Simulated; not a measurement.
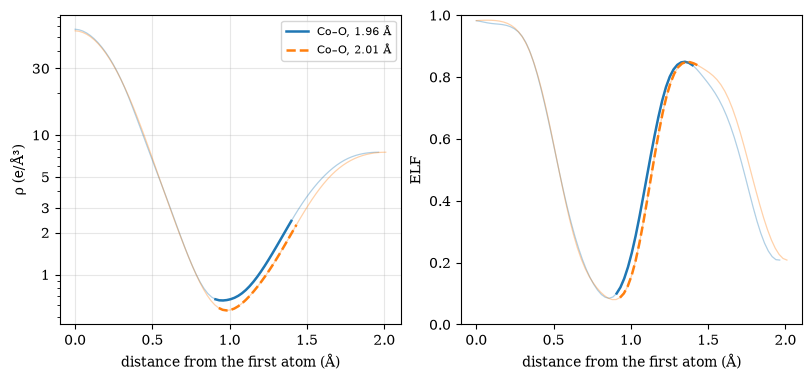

The picture shows: CoO. Valence charge density (pseudo) and electron localisation function along straight lines between neighbouring atoms. Thin, pale parts lie inside the atomic spheres.

Space group P6₃mc (the run itself found P3m1); a cell that goes back to a database of computed crystals (as listed there, or changed since), not necessarily the ambient phase; computed pressure about −7 GPa in this cell; the program warned that a starting moment wasn't kept; spin-polarised.

Method: Kohn-Sham DFT of a periodic cell, r2SCAN, built-in PAW.

The density is the valence pseudo-density of a PAW calculation; it isn't the true density close to the nuclei.

```
Co O
1.0
     3.26036    0.00000    0.00000
    -1.63018    2.82356    0.00000
     0.00000    0.00000    5.33126
Co O
2 2
Direct
  0.33333 0.66667 0.50336
  0.00000 0.00000 0.00347
  0.33333 0.66667 0.87156
  0.00000 0.00000 0.37161
```

What can be read from the curves?

Co–O (1.96 Å): the density is about 0.66 e/Å³ at the midpoint; the ELF peaks at about 0.85 in the valence shell of O, 0.6 Å from its nucleus, and is about 0.20 at the midpoint: no shared electron pair shows on this line.
Co–O (2.01 Å): the density is about 0.56 e/Å³ at the midpoint; the ELF peaks at about 0.85 in the valence shell of O, 0.7 Å from its nucleus, and is about 0.15 at the midpoint (no localised pair shows between them).

Run time: a run of the r2SCAN single point behind this (4 atoms in its input) needed 60 s of wall time on one thread of Intel Xeon at 2.3 GHz, with a peak memory of 0.59 GiB. Command: `dft run input.yaml --threads 1 --pin off --max-ram 3584MiB --backend cpu --events-out ev --progress --plain --runs-dir out`. The host was shared with other jobs. The program was a development build.
